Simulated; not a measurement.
# Calculations on Zn$_{16}$F$_{33}$ and related structures

**1. Relaxation**

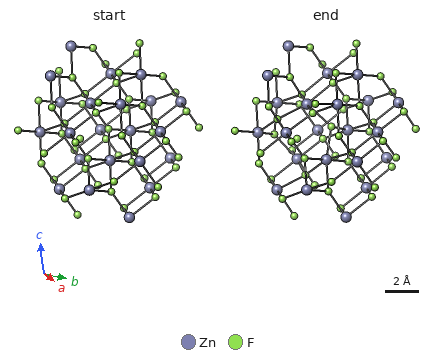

The structure of a defect cell of composition Zn16F33 before (left) and after (right) a relaxation, at one scale.

The picture is a ball-and-stick view of the atoms within 5.8 Å of the atom that moves most (axes of the cell of the calculation (origin shifted)), seen slightly off an axis.

Case: F interstitial, charge +0, atoms relaxed at the host's cell.

Level of theory: DFT PBE, scalar-relativistic, plane waves, PAW. Settings: plane-wave cutoff 420 eV; k-point mesh 2 × 2 × 2; occupations gaussian; smearing width 0.01 eV; mesh shifted by (0.5, 0.5, 0.5); collinear spin; atoms relaxed in a fixed cell; force threshold 0.025 eV/Å; at most 45 steps.

> Describe what moved and what it gained.

The largest moves, 0.44 Å, are those of F atoms. By element the largest moves are F 0.44 Å, Zn 0.06 Å. The cell stays as it was. Near-neighbour distances that change, for instance: F–Zn 2.070 → 2.131 Å, F–Zn 2.070 → 2.015 Å, F–Zn 2.066 → 2.107 Å, F–Zn 2.070 → 2.051 Å. Bond angles that change, for instance: F–Zn–F 90.0° → 112.6°, F–Zn–F 180.0° → 163.8°, F–Zn–F 180.0° → 165.9°. After 5 geometry steps the energy has fallen by 2.235 eV per cell of the calculation. The largest force component goes from 2.8 to 0.012 eV/Å. Cost: 5.8 min on 4 threads of AMD EPYC 7B13 (Zen 3) (shared host), peak memory 3.3 GiB.

**2. Relaxation**

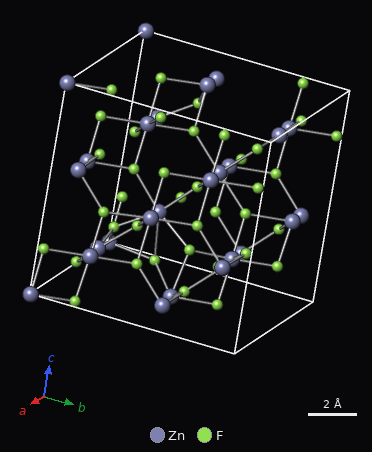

This is the input geometry for a relaxation of a defect cell of composition Zn16F33 (cell charge −1). The picture is a ball-and-stick view of the cell of the calculation, seen slightly off an axis.

Case: F interstitial, charge -1, atoms relaxed at the host's cell.

The calculation used an electronic-structure code, DFT PBE, scalar-relativistic, plane waves, PAW.

Settings: plane-wave cutoff 420 eV; k-point mesh 2 × 2 × 2; occupations gaussian; smearing width 0.01 eV; mesh shifted by (0.5, 0.5, 0.5); no spin polarisation; atoms relaxed in a fixed cell; force threshold 0.025 eV/Å; at most 45 steps.

```
Zn F
1.0
     4.79987    4.79987   -6.35095
    -4.79987    4.79987    6.35095
     4.79987   -4.79987    6.35095
Zn F
16 33
Direct
  0.49212 0.37134 0.36727
  0.49963 0.62203 0.62667
  0.49782 0.87067 0.87380
  0.49649 0.11845 0.12534
  0.00218 0.87598 0.37284
  0.00351 0.12885 0.62195
  0.00788 0.37515 0.87922
  0.00037 0.62705 0.12241
  0.00407 0.00773 0.99985
  0.99311 0.24966 0.24615
  0.99687 0.50120 0.49902
  0.99536 0.74833 0.74795
  0.49593 0.49578 0.00366
  0.50689 0.75305 0.25655
  0.50313 0.00216 0.50433
  0.50464 0.25259 0.75297
  0.69050 0.34638 0.34368
  0.69219 0.59403 0.59836
  0.69407 0.84307 0.84898
  0.68629 0.09050 0.09913
  0.19792 0.84728 0.34868
  0.19932 0.10023 0.59688
  0.19313 0.37047 0.80778
  0.19914 0.59610 0.10042
  0.50591 0.22600 0.53193
  0.50433 0.47316 0.78097
  0.49730 0.71913 0.02862
  0.50863 0.97079 0.28450
  0.00140 0.72564 0.52772
  0.00432 0.97804 0.77890
  0.93731 0.19766 0.00453
  0.99665 0.47410 0.27477
  0.30687 0.11465 0.17734
  0.30086 0.40128 0.39696
  0.30208 0.65076 0.64936
  0.30068 0.89755 0.90090
  0.80593 0.65491 0.14900
  0.81371 0.91284 0.40421
  0.80950 0.15317 0.65587
  0.80781 0.40616 0.90184
  0.56269 0.56722 0.26035
  0.50335 0.77812 0.47745
  0.49860 0.02632 0.72424
  0.49568 0.27458 0.97372
  0.00270 0.03132 0.22183
  0.99137 0.27587 0.46216
  0.99409 0.52602 0.72009
  0.99567 0.77664 0.96884
  0.25000 0.31250 0.06250
```

Question: What does the optimiser find from here?

Answer: After 3 accepted moves (4 points after the start) the energy has fallen by 0.451 eV per cell of the calculation. Largest force component: 0.97 eV/Å at the start, 0.017 eV/Å at the end. 1 step only repeated the SCF at the same geometry. The largest moves, 0.15 Å, are those of Zn1, Zn7, Zn9 and Zn13. Zn9 goes roughly along [2 3 0]. By element the largest moves are Zn 0.15 Å, F 0.09 Å. The lattice vectors keep their values. Near-neighbour distances that change, for instance: Zn13–F49 2.466 → 2.322 Å, Zn13–F26 2.108 → 2.191 Å, Zn13–F23 2.114 → 2.083 Å, Zn10–F31 2.020 → 2.001 Å. Bond angles that change, for instance: F33–Zn1–F41 112.6° → 122.0°, F25–Zn1–F41 163.8° → 154.9°, Zn1–F41–Zn13 118.9° → 110.2°.

Step by step:

```
step  E − E(0), meV/atom  largest force component, eV/Å                         note
   0                0.00                         0.9722                             
   1               -6.73                         0.5603                             
   2               -8.66                         0.1538                             
   3               -9.20                         0.0171                             
   4               -9.20                         0.0170  same geometry, SCF repeated
```

The end point in the same view:

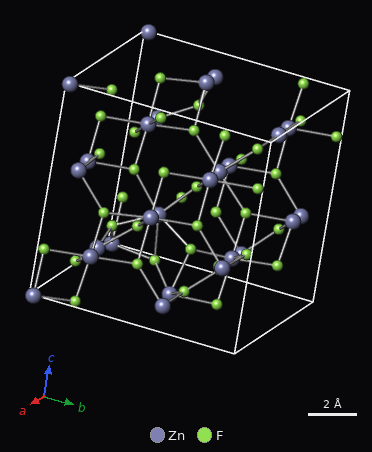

Limits of the set-up: the cell is charged, on a uniform background, and energies carry no finite-size correction.

**3. Defect**

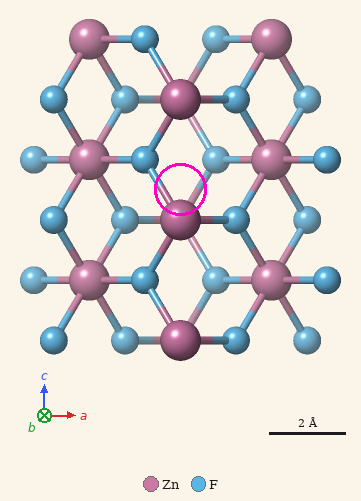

Perfect ZnF2. Style: ball-and-stick. Shown: the atoms within 5.4 Å of one point, in a slice 5.0 Å thick across the line of sight, along the b axis.

These are results of DFT PBE, scalar-relativistic, plane waves, PAW, not measurements. (plane-wave cutoff 420 eV; k-point mesh 2 × 2 × 2; occupations gaussian; smearing width 0.01 eV; mesh shifted by (0.5, 0.5, 0.5); no spin polarisation) The cell is small and the k-mesh coarse, so the numbers are rough. A uniform background neutralises the charged cell. The axes drawn are those of the host's conventional cell.

An extra fluorine atom is put between the host's atoms (an interstitial) at the ringed place, in charge state −1. The supercell has 48 sites, and the atoms are relaxed at the host's cell.

Predict the relaxed surroundings of the defect.

Answer. The F atom starts at a place that has, in the undisturbed host, about 4 F at 1.91 Å around it and ends with 4 Zn at 2.32 Å, 4 F at 2.43 Å. Of the host's atoms, a fluorine atom moves furthest from its site, by 0.53 Å.

The relaxed defect, seen from the same direction:

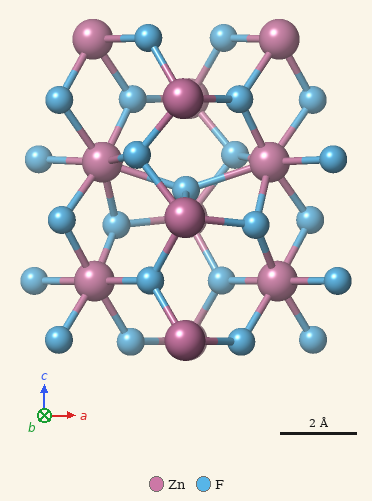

**4. Defect**

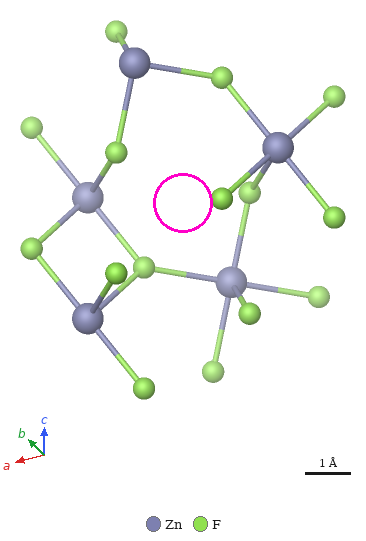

Perfect ZnF2. A ball-and-stick model of the atoms within 4.6 Å of one point, in a slice 4.2 Å thick across the line of sight, seen from a free direction.

These are results of DFT PBE, scalar-relativistic, plane waves, PAW, not measurements. Settings: plane-wave cutoff 420 eV; k-point mesh 2 × 2 × 2; occupations gaussian; smearing width 0.01 eV; mesh shifted by (0.5, 0.5, 0.5); no spin polarisation. The cell is small and the k-mesh coarse, so the numbers are rough. The axes drawn are those of the host's conventional cell.

An extra zinc atom is put between the host's atoms (an interstitial) at the ringed place, in charge state 0. The supercell has 48 sites, and the atoms are relaxed at the host's cell.

Question: Predict the relaxed surroundings of the defect.

Answer: The Zn atom starts at a place that has, in the undisturbed host, about 4 F at 1.91 Å around it and ends with 4 F at 2.28 Å, 4 Zn at 2.70 Å. Of the host's atoms, a fluorine atom moves furthest from its site, by 0.38 Å. Relaxing the atoms from the host's sites lowers the energy by 1.88 eV. At a tolerance of 0.02 Å the relaxed supercell has space group I-4.

The relaxed defect, seen from the same direction:

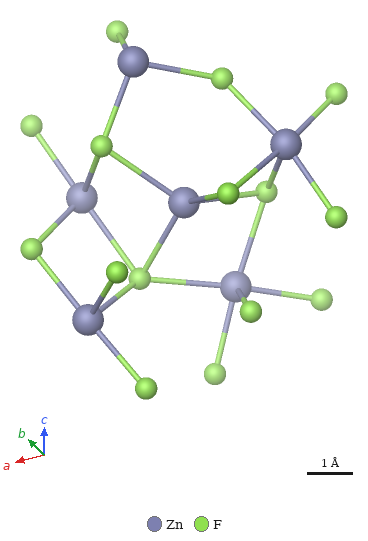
